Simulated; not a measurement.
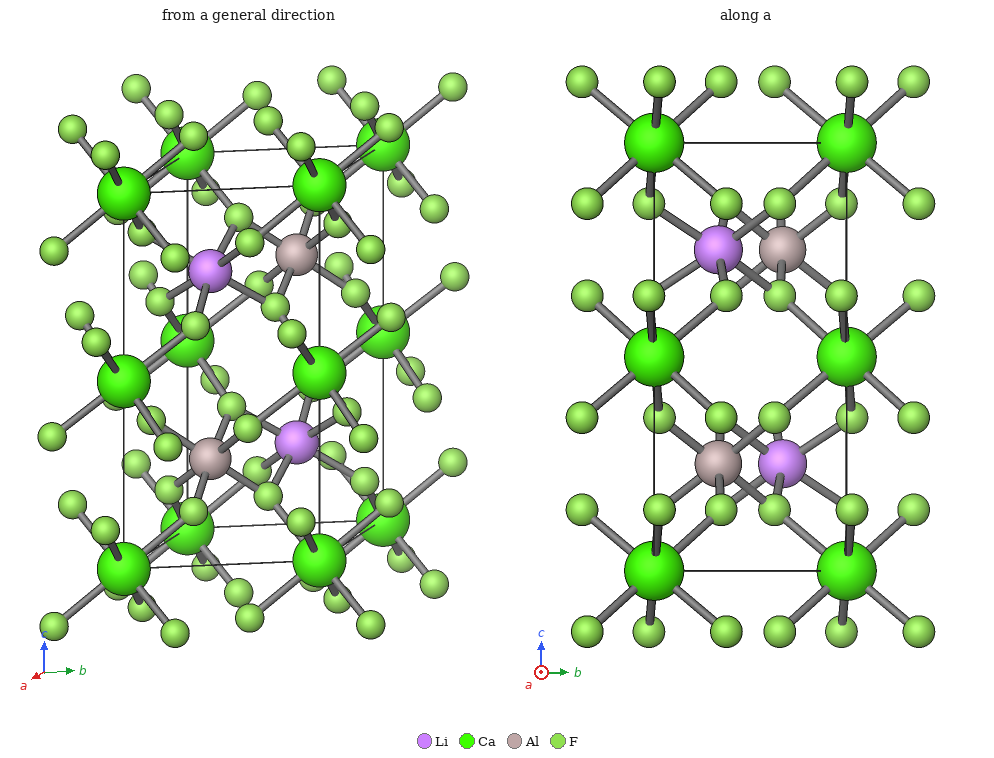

A ball-and-stick rendering, viewed from a general direction and along the a axis. Atoms at the boundary of the conventional unit cell (the box) are drawn once for each face, edge or corner they touch. Some atoms of the next cells are drawn as well.

Size of the cell: a = 5.01 Å, b = 5.01 Å, c = 9.64 Å, α = 90.00°, β = 90.00°, γ = 120.00°.

The composition is LiCaAlF6.

What space-group symmetry does the structure have?

P-31c (No. 163), with Li on 2c, Ca on 2b, Al on 2d and F on 12i.

Which atoms are bonded to Ca?

Each Ca has six F in an octahedral arrangement at about 2.3 Å.

What does the coordination shell of F look like?

One Li, one Ca and one Al (about 2.0 Å to Li, 2.3 Å to Ca, 1.8 Å to Al).

Describe the bonded network.

With all bonds counted the structure is a three-dimensional framework. Leaving out the bonds to Ca and Li, what remains is separate AlF6 groups.

Origin of the cell: a structure as deposited in the Crystallography Open Database. The atoms were relaxed in a fixed cell with DFT, PBE, plane-wave PAW, scalar-relativistic.

Time and hardware: the run behind this (18 atoms in its input) took 53 s of wall time on one thread of Arm Neoverse V2. Launch command: `dft run input.yaml --threads 1 --pin off --max-ram 2560MiB --backend cpu --events-out ev --progress --plain --runs-dir out`. The host was shared, and the program was a development build.
